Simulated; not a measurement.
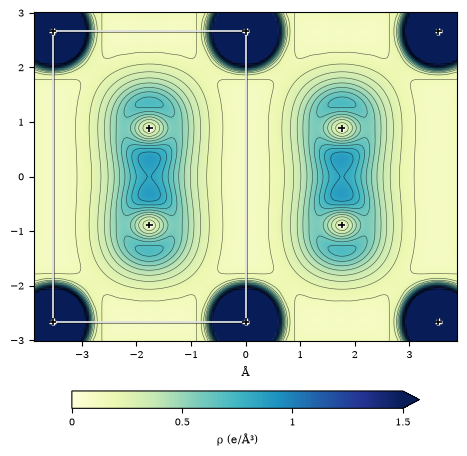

The valence pseudo-density on a plane through atoms (crosses mark nuclei in the plane).

Method: DFT PBE, scalar-relativistic, plane waves, PAW.

Candidates:
A. MgB₂, a = 3.07 Å, b = 3.07 Å, c = 3.53 Å, α = 90.00°, β = 90.00°, γ = 120.00°. Space group P6/mmm.
B. CuPt, a = 2.74 Å, b = 2.74 Å, c = 12.92 Å, α = 90.00°, β = 90.00°, γ = 120.00°. Space group R-3m; a cell that goes back to a database of computed crystals (as listed there, or changed since), not necessarily the ambient phase; computed without spin polarisation.

Question: Which system is this?

Answer: Candidate A: MgB₂ on the (110) plane of the conventional cell, which holds Mg and B. B–B (1.77 Å): ρ is about 0.83 e/Å³ halfway. Mg–B (2.50 Å): the density is about 0.21 e/Å³ at the midpoint.

Time and hardware: of two timed runs behind this, the shorter took 28 s of wall time and the longer 1.9 min, on one thread of Arm Neoverse V1 or Intel Xeon Platinum 8259CL (Skylake/Cascade Lake). Shared hosts; development build.
